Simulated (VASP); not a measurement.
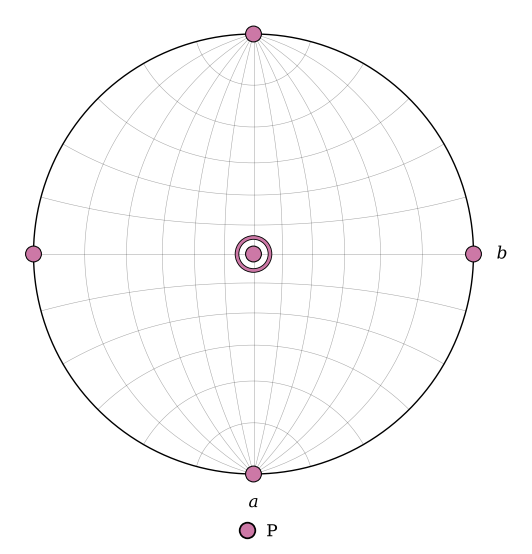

Crystal: InP, a cell listed in the Materials Project, as set up for an electronic-structure calculation. Directions from one indium atom at (0, 0, 0) to its bonded neighbours, in stereographic projection down c (filled: above the plane of the page or in it, open: below). The drawing is computed from the coordinates (standard cell, symmetry found to 0.002 Å).

Neighbours are counted up to 3.04 Å for P.

```cif
data_structure
_symmetry_space_group_name_H-M 'P 1'
_symmetry_Int_Tables_number 1
_cell_length_a 5.5377
_cell_length_b 5.5377
_cell_length_c 5.5377
_cell_angle_alpha 90.000
_cell_angle_beta 90.000
_cell_angle_gamma 90.000
_cell_volume 169.82
loop_
_atom_site_label
_atom_site_type_symbol
_atom_site_fract_x
_atom_site_fract_y
_atom_site_fract_z
_atom_site_occupancy
In1 In 0.00000 0.00000 0.00000 1
P1 P 0.50000 0.00000 0.00000 1
In2 In 0.00000 0.50000 0.50000 1
P2 P 0.50000 0.50000 0.50000 1
In3 In 0.50000 0.00000 0.50000 1
P3 P 0.00000 0.00000 0.50000 1
In4 In 0.50000 0.50000 0.00000 1
P4 P 0.00000 0.50000 0.00000 1
```

Question: How many neighbours are there, and at what angles?

Answer: 6: 6 P at 2.77 Å. Angles between bonds: 90° (12×), 180° (3×).

Question: What is the site's symmetry in the crystal?

Answer: Point group m-3m (Oh), order 48: three fourfold axes, four threefold axes, six twofold axes, nine mirror planes, an inversion centre. In Fm-3m, No. 225 this is Wyckoff position 4a.

The PBE single point behind this (2 atoms in its input) took 12 s on one MPI rank of Intel Xeon 6975P-C (Granite Rapids). Command: `mpirun -np 1 vasp_std > vasp.out`. The host was shared with other jobs, which can slow a run.
